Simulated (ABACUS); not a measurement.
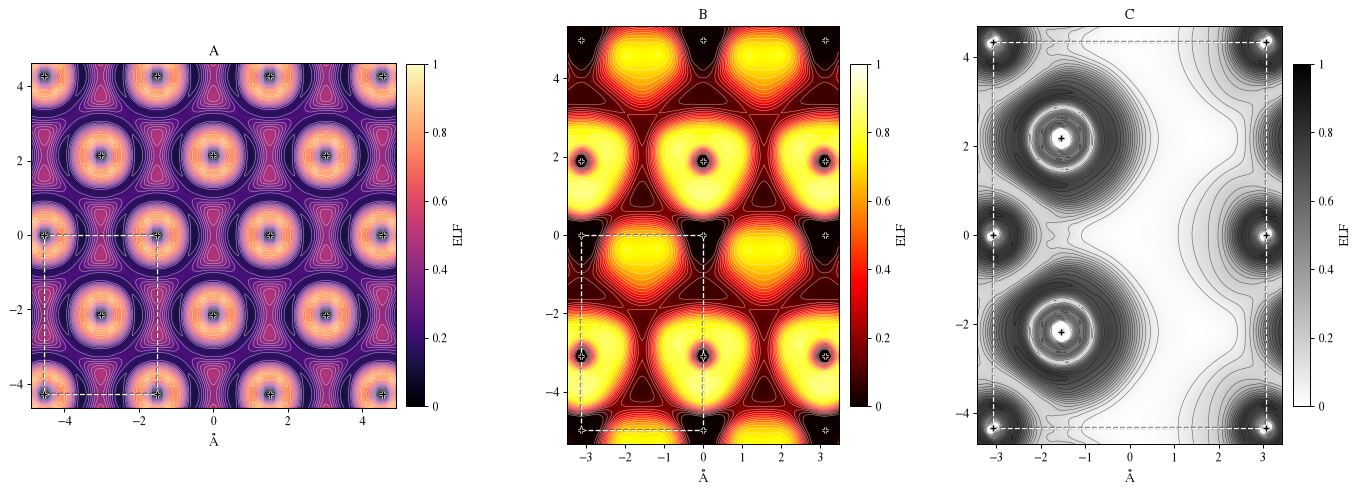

The ELF of 3 systems, each on a plane through atoms (crosses mark nuclei in the plane).

The calculation used Kohn-Sham DFT of a periodic cell, PBEsol, PseudoDojo NC SR 0.4.1 PBEsol standard in ABACUS.

System 1: V, the (011) plane of the conventional cell. Space group Im-3m; computed pressure about −12 GPa in this cell; spin-polarised, but the moments vanished.

```yaml
crystal:
  lattice:
    - [3.02870, 0.00000, 0.00000]
    - [0.00000, 3.02870, 0.00000]
    - [0.00000, 0.00000, 3.02870]
  atoms:
    - { symbol: V, position: [0.00000, 0.00000, 0.00000] }
    - { symbol: V, position: [0.50000, 0.50000, 0.50000] }
```

System 2: CdSe, the (011) plane of the conventional cell. Space group F-43m; a cell that goes back to a database of computed crystals (as listed there, or changed since), not necessarily the ambient phase.

```
Cd Se
1.0
     6.14054    0.00000    0.00000
     0.00000    0.00000   -6.14054
     0.00000    6.14054    0.00000
Cd Se
4 4
Direct
  0.50000 0.50000 0.00000
  0.00000 0.50000 0.50000
  0.00000 0.00000 0.00000
  0.50000 0.00000 0.50000
  0.25000 0.75000 0.25000
  0.75000 0.75000 0.75000
  0.75000 0.25000 0.25000
  0.25000 0.25000 0.75000
```

System 3: AlN, the (100) plane of the conventional cell. Space group P6₃mc.

Which map belongs to which system?

Panel A is system 1, V: the plane holds V. V–V (2.62 Å): the ELF is about 0.25 at the midpoint; no shared electron pair shows on this line. Panel B is system 3, AlN: the plane holds Al and N. Al–N (1.89 Å): the ELF peaks at about 0.90 between the atoms (a shared but strongly polarised pair). Panel C is system 2, CdSe: the plane holds Cd and Se. Cd–Se (2.66 Å): the ELF is about 0.40 at the midpoint and 0.15 at its lowest between the atoms.

Cost: 3 timed runs behind this (PBEsol single point) took 11 to 48 s of wall time each, on 4 MPI ranks of Intel Xeon 6975P-C (Granite Rapids) or Intel Xeon Platinum 8175M (Skylake/Cascade Lake). Launch command: `OMP_NUM_THREADS=1 mpirun -np 4 abacus > log`. The hosts were shared with other jobs.
